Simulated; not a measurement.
System: Li3Bi, space group Fm-3m, 4 atoms in the primitive cell, relaxed with r2SCAN; cubic a = 6.701 Å. Starting point: r2SCAN, built-in PAW set, no spin polarisation, no spin-orbit coupling, 4×4×4 k mesh, 500 eV cutoff, fixed occupations. Many-body step: G0W0 with empty bands 224, screening cutoff 120 eV and frequency treatment contour deformation.

In r2SCAN the smallest gap over these k points is 0.76 eV, with direct gaps of 1.57 eV at Γ, 2.82 eV at L and 2.98 eV at X.

Q: What does G0W0 give?

A: Over the k points that were corrected, the smallest gap goes from 0.76 eV in r2SCAN (Γ to X) to 1.04 eV in G0W0 (Γ to X), a change of +0.28 eV (+36 %). Counted from the valence top, the lowest empty level moves by +0.32 eV at Γ, +0.30 eV at L and +0.28 eV at X; over the 6 points that were corrected the shifts run from +0.27 to +0.32 eV: a spread of 0.05 eV on a mean of 0.29 eV, so one scissor shift describes this level well. Down to 3.0 eV under the top, the filled levels keep their spacing within a few percent.

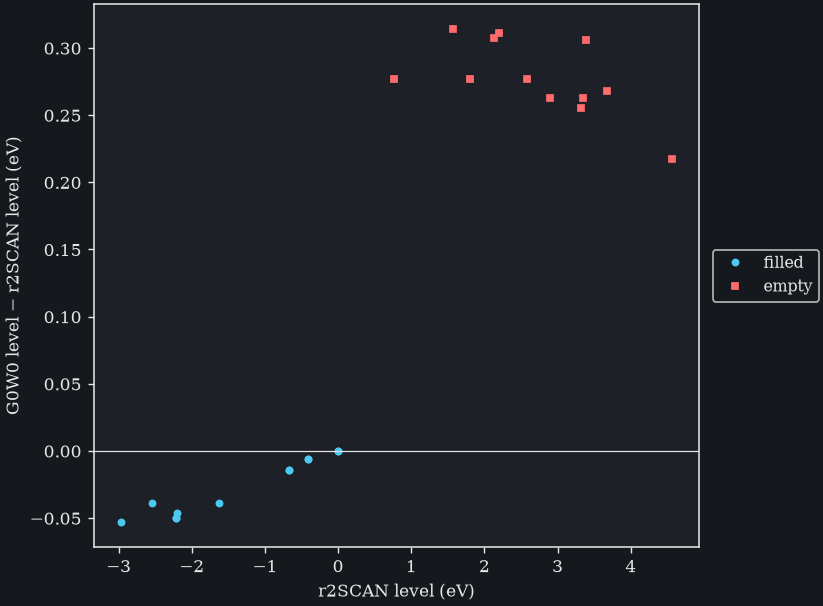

Change of each level from r2SCAN to G0W0 against its r2SCAN energy, both sets counted from their own valence top.

| k point | r2SCAN direct gap (eV) | G0W0 direct gap (eV) |
| --- | --- | --- |
| Γ | 1.57 | 1.89 |
| L | 2.82 | 3.14 |
| X | 2.98 | 3.31 |

Spin-orbit coupling is left out, which matters for Bi. The k mesh is thin for GW. The PAW data sets were made with another functional. The cell comes from a database of computed structures, and whether it is the stable form of this composition wasn't checked. Bands, cutoffs and mesh are finite, so these values aren't at the basis limit.

Timing: the run behind this (4 atoms in its input) took 5.5 s of wall time on one NVIDIA H100 GPU, with 2 threads of AMD EPYC 7R13 (Zen 3). The host was shared with other jobs. The program was a development build.
